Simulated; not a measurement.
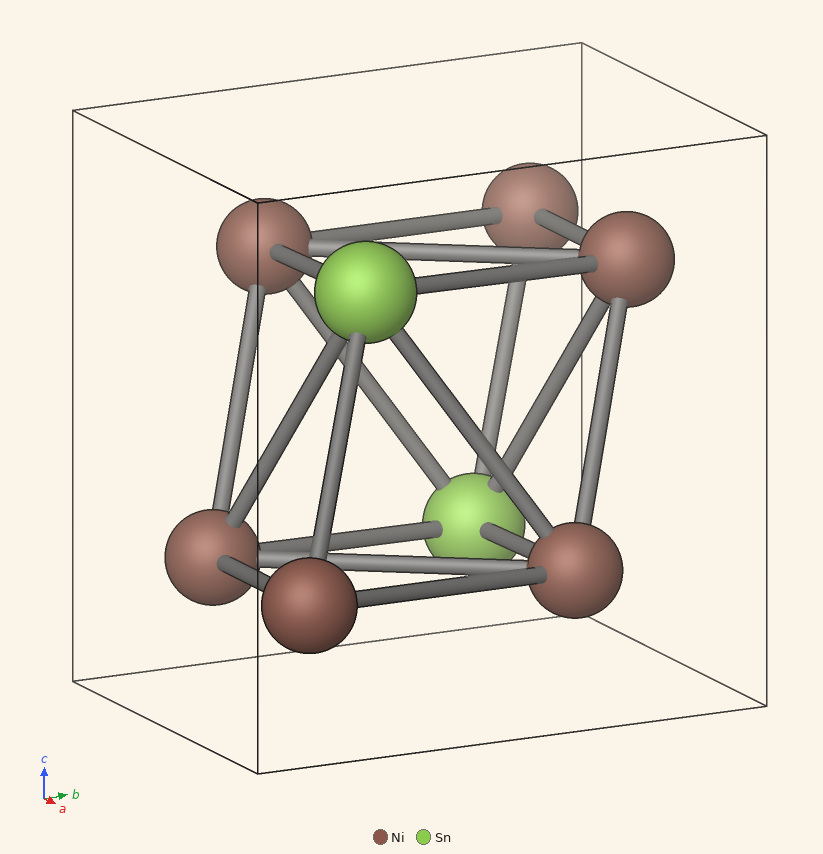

Ball-and-stick representation of a periodic structure, projected slightly off an axis. The conventional unit cell is drawn as a box. Cell: a = 5.31 Å, b = 5.31 Å, c = 4.26 Å, α = 90.00°, β = 90.00°, γ = 120.00°.

The starting point was a structure as deposited in the Crystallography Open Database. Earlier steps of the study may have refined or changed the cell and positions. It went into a calculation with the program.

**What is this?**

The stoichiometry is Ni₃Sn. The structure has P6_3/mmc (No. 194) symmetry and a primitive hexagonal lattice. It has 8 atoms to the cell (6 Ni, 2 Sn). About every Ni there are eight Ni and four Sn in a distorted anticuboctahedral arrangement (about 2.5 to 2.8 Å to Ni, 2.7 Å to Sn). The neighbours of Sn are twelve Ni in an anticuboctahedral arrangement at about 2.7 Å. The bonds build a three-dimensional framework.

Method used: DFT PBE, scalar-relativistic, plane waves, PAW. It ran with 420 eV cutoff, 12×12×10 k-mesh, Gaussian smearing of 0.1 eV, no spin polarisation (a spin-restricted run, not always the ground state).

**Predict the gap.**

No gap: in this calculation bands cross the Fermi level.

**What does a Bader analysis give?**

Ni -0.17 e; Sn +0.51 e.

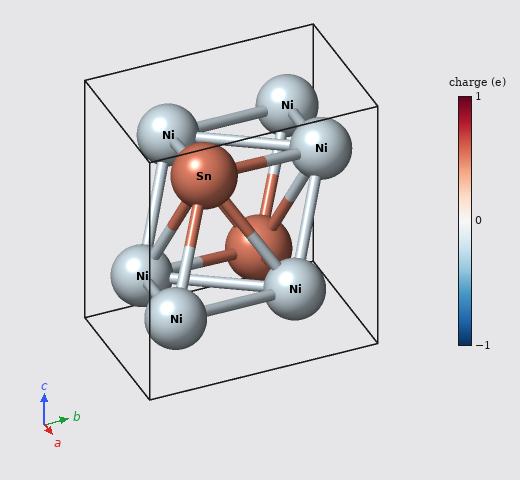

The atoms coloured by those charges. The run's cell of 8 atoms is drawn.

**Is the structure relaxed at this level of theory?**

Yes. All forces vanish to within 0.01 eV/Å. The pressure is 0.0 GPa, close to zero.

Time and hardware: the PBE single point behind this (8 atoms in its input) took 28 s on 4 threads of AMD EPYC 9R45 (Zen 5), with a peak memory of 1.5 GiB. Command: `dft run input.yaml --threads 4 --pin off --max-ram 8192MiB --backend cpu --events-out ev --progress --plain --runs-dir out`. The host was shared, so the time is rough. The program was a development build.
